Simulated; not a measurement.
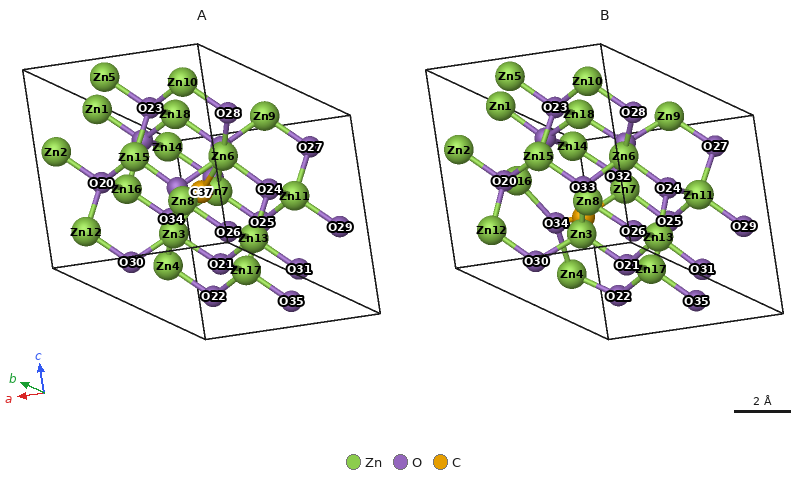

Two geometries of a defect cell of composition Zn18CO18, drawn at one scale. One is the start of a relaxation, the other its converged end. Style: ball-and-stick. Shown: the cell of the calculation (origin shifted), from a free direction.

Level of theory: DFT PBE, scalar-relativistic, plane waves, PAW. Settings: plane-wave cutoff 420 eV; k-point mesh 2 × 2 × 2; occupations gaussian; smearing width 0.01 eV; mesh shifted by (0.5, 0.5, 0.5); no spin polarisation; atoms relaxed in a fixed cell; force threshold 0.025 eV/Å; at most 45 steps.

> Which one is relaxed?

Structure B is the relaxed one. Case: C interstitial, charge +0, atoms relaxed at the host's cell. The C atom moves most: 1.49 Å along [3 −1 −1]. By element the largest moves are C 1.49 Å, O 0.86 Å, Zn 0.57 Å. The cell doesn't change. Some distances before and after: C–Zn 2.078 → 3.459 Å, C–O 1.867 → 3.097 Å, O–Zn 2.027 → 2.792 Å, O–Zn 2.092 → 2.796 Å. New near contacts form, among them: C–O (1.83 → 1.26 Å). Near contacts open, among them: C–Zn (2.08 → 3.46 Å), O–Zn (2.03 → 2.79 Å), O–Zn (2.09 → 2.80 Å). Among the angles between lasting bonds that change: O–Zn–C 56.1° → 102.7°, O–Zn–C 156.3° → 113.8°, Zn–O–Zn 108.0° → 148.5°. The energy falls by 4.473 eV per cell of the calculation in 14 geometry steps. Largest force component: 2.1 eV/Å at the start, 0.012 eV/Å at the end. The run took 8.1 min on 4 threads of Arm Neoverse V2, on a shared host, peak memory 1.9 GiB.

Limits of the set-up: the k-point mesh may be coarse for a cell with partly filled bands; the periodic images lie only 7.8 Å apart, so the values are limited by the cell's size.
